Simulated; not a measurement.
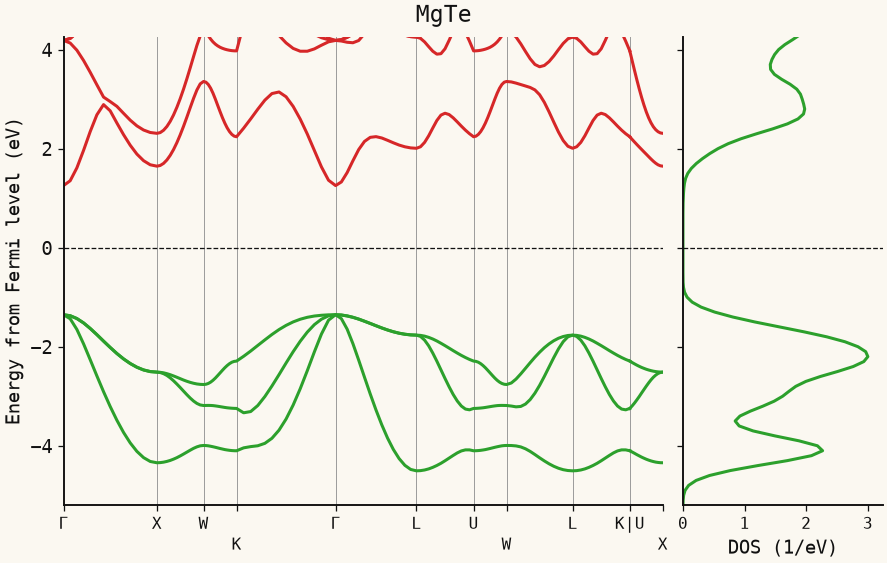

Band structure and density of states. Energies are counted from the Fermi level. The DOS curve is built from the levels of the k mesh with Gaussians 0.55 eV wide, which also blur the band edges; ripples of that width can come from the mesh.

The material is zincblende MgTe, space group F-43m, 2 atoms in the primitive cell; cubic a = 6.464 Å.

Computed with an electronic-structure code: RPBE, built-in PAW, no spin polarisation, no spin-orbit coupling, 7×7×7 k mesh, 420 eV cutoff, Fermi-Dirac smearing of 0.05 eV.

**Metal, semiconductor or insulator, and what is the gap?**

The material is gapped. The gap along this path is 2.61 eV and direct: both edges lie at Γ.

**How many bands meet at the valence-band top?**

Three bands meet at the valence-band top at Γ: it is triply degenerate (spin aside).

Spin-orbit coupling is left out, which matters for Te. The PAW data sets were made with another functional. LDA, GGA and most meta-GGA functionals understate gaps. The usual form of MgTe is wurtzite or NiAs-type.

Time and hardware: the RPBE band structure behind this (2 atoms in its input) took 5.4 s of wall time on 2 threads of Arm Neoverse V1, with a peak memory of 0.36 GiB. The host was shared, and the program was a development build.
